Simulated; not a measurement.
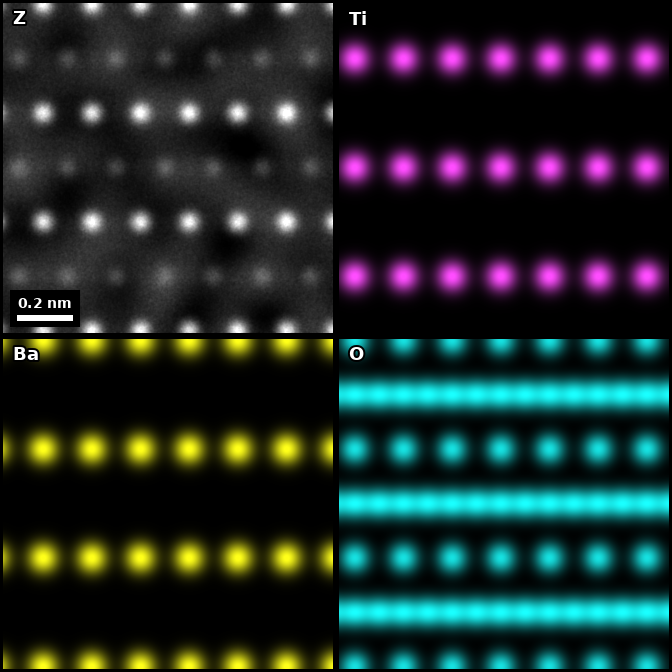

A crystal along [210]. Panel Z: Simulation: incoherent imaging, intensity Z^1.7 per atom, probe width 0.58 Å, thin sample. Shot noise and the speckle of an amorphous layer were added. The other panels are simulated element maps (the number of atoms of one element along the beam, blurred by 0.9 Å; each on its own scale, no channelling).

Describe the distribution of the elements over the columns.

Answer. The projected cell (1.77 × 3.96 Å, 90°) holds 4 columns: 2 of O, 1 of Ba and 1 of Ti + O. Columns shared by several elements: Ti + O. The brightest columns of the Z-contrast image hold Ba.

The crystal is BaTiO$_{3}$ (Pm-3m, No. 221). Structure: the end point of a relaxation (final pressure about 5 GPa) with the program, DFT, PAW plane waves, r2scan.

Cost: the run behind this (10 atoms in its input) needed 1.7 min of wall time on 2 threads of Arm Neoverse V1, with a peak memory of 0.81 GiB. The host was shared, and the program was a development build.
